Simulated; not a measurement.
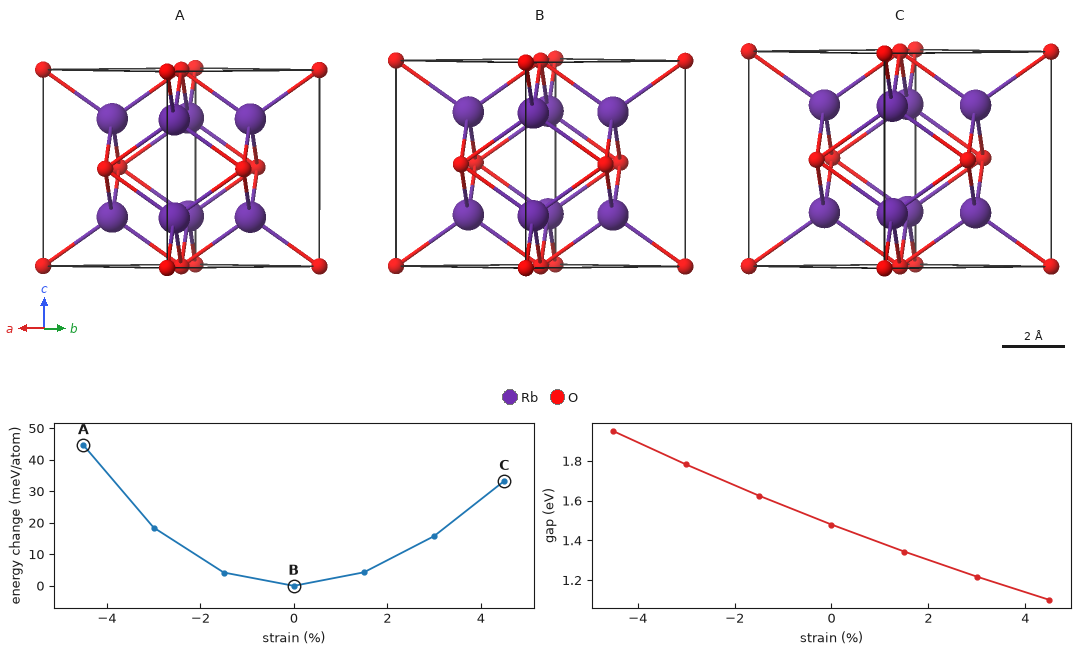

Members of a series of calculations on a crystal of Rb2O (set up in Fm-3m), marked on the first curve. Style: ball-and-stick. Shown: the conventional cell (2 times the calculation's cell), from a free direction. Lengths and directions refer to the drawn axes.

Level of theory: DFT PBEsol, scalar-relativistic, plane waves, PAW. Set-up: plane-wave cutoff 420 eV; k-point mesh 6 × 6 × 4; occupations gaussian; smearing width 0.02 eV; no spin polarisation.

Question: Which kind of strain is it, and how does the structure respond?

Answer: Equal strain along all axes, cell held, atoms relaxed. A (strain −4.5 %): energy change 44.6 meV/atom, volume 21.76 Å³ per atom, gap 1.95 eV. B (strain 0.0 %): energy change 0.0 meV/atom, volume 24.98 Å³ per atom, gap 1.48 eV. C (strain 4.5 %): energy change 33.3 meV/atom, volume 28.51 Å³ per atom, gap 1.10 eV. The rest compares A with C. The volume changes by +31.0 %, with a = b = c 6.391 → 6.994 Å (+9.4 %). Near-neighbour distances before and after: O–Rb 2.768 → 3.028 Å.

Cost: 7 of the runs behind this (PBEsol single point; inputs of 6 atoms) needed 7.6 to 11 s of wall time each (median 8.2 s), on one thread (processor not recorded). The program was a development build.
